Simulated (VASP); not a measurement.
ScCuO2, space group R-3m:H (No. 166), a = 3.216 Å, b = 3.216 Å, c = 17.089 Å, α = 90.00°, β = 90.00°, γ = 120.00°

```tsv
site	Wyckoff	x	y	z
Cu	3a	0.0000	0.0000	0.0000
Sc	3b	0.6667	0.3333	0.8333
O	6c	0.0000	0.0000	0.8948
```

Origin: an entry of the Crystallography Open Database, as set up for an electronic-structure calculation.

Describe the coordination of Sc.

Answer. ScO6: a clearly distorted octahedron (coordination number 6, S = 1.01; next best trigonal prism, S = 16.6). Bonds: 6 × Sc–O 2.13 Å. The next neighbour, not counted, lies at 3.22 Å.

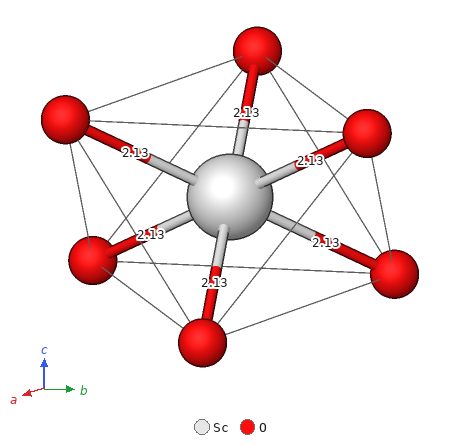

The polyhedron about Sc. The shape measure S (0 to 100) is the computed least-squares distance from an ideal polyhedron; S = 0 means ideal.

Run time: the PBE single point behind this (4 atoms in its input) needed 7.6 min on one MPI rank of Intel Xeon Platinum 8559C (Emerald Rapids). Launch command: `mpirun -np 1 vasp_std > vasp.out`. The host was shared with other jobs, which can slow a run.
